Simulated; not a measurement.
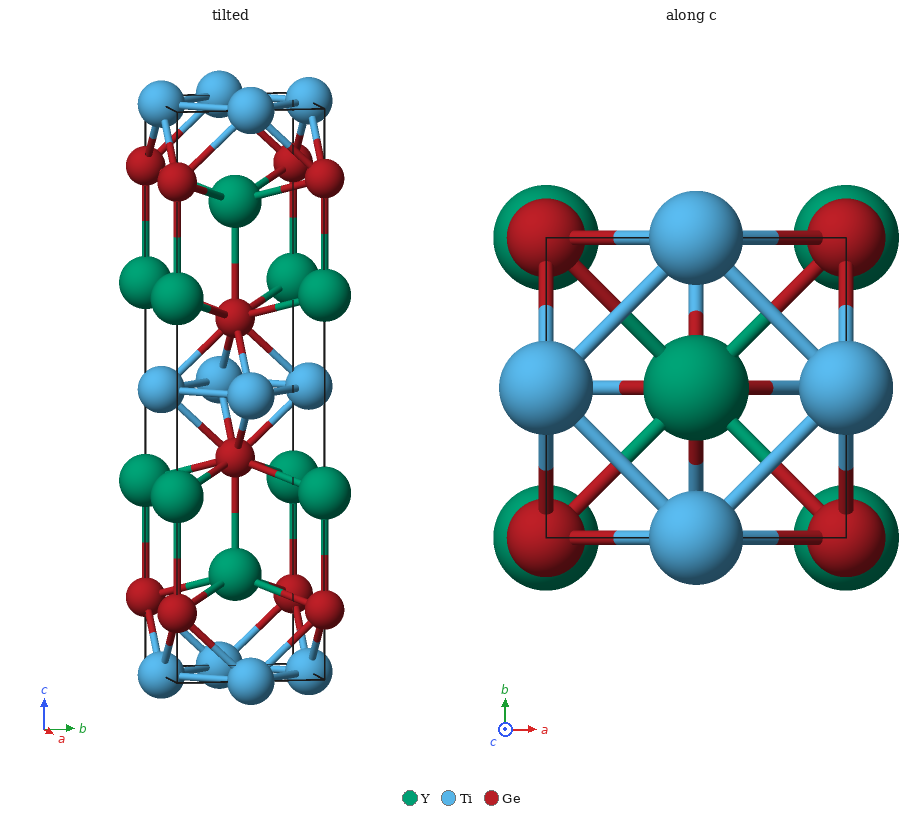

The image is a ball-and-stick drawing of a crystal, viewed slightly off an axis and along the c axis. The parallelepiped is the conventional unit cell. Cell: a = 4.05 Å, b = 4.05 Å, c = 15.44 Å, α = 90.00°, β = 90.00°, γ = 90.00°.

It goes back to a structure as deposited in the Crystallography Open Database. Earlier steps of the study may have refined or changed the cell and positions. The program was used for an electronic-structure calculation on it.

### Characterise what is shown.

This is YTiGe. Its lattice is body-centred tetragonal, its space group I4/mmm (No. 139). It has 12 atoms to the cell (4 Y, 4 Ti, 4 Ge). Y is coordinated by five Ge at about 3.0 to 3.2 Å. Around each Ti lie four Ti and four Ge in a distorted cubic arrangement (about 2.9 Å to Ti, 2.8 Å to Ge). Each Ge atom is coordinated by five Y and four Ti (about 3.0 to 3.2 Å to Y, 2.8 Å to Ti). The bonds build a three-dimensional framework.

Computed with DFT LDA, scalar-relativistic, plane waves, PAW. Settings: a cutoff energy of 420 eV, k-points about 0.18 Å⁻¹ apart, Gaussian smearing of 0.1 eV, no spin polarisation.

### Classify it as metallic or gapped, with the value.

No gap: in this calculation bands cross the Fermi level.

### State the Bader charges by element.

Y +1.32 e; Ti +0.57 e; Ge -1.89 e.

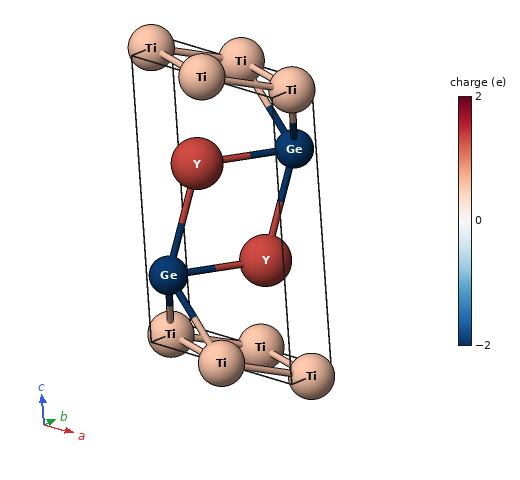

The atoms coloured by those charges. The run's cell of 6 atoms is drawn in a reduced setting, so axes and origin can differ from the first picture.

### Is this an equilibrium geometry for the method given?

No. The largest force is 0.15 eV/Å. The pressure is -6.4 GPa, so the cell would contract.

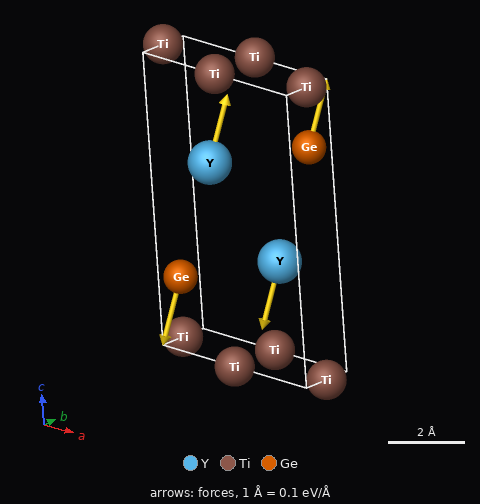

The forces as arrows. The run's cell of 6 atoms is drawn in a reduced setting, so axes and origin can differ from the first picture.

Run time: the LDA single point behind this (6 atoms in its input) took 3 min on one thread (processor not recorded). The program was a development build.
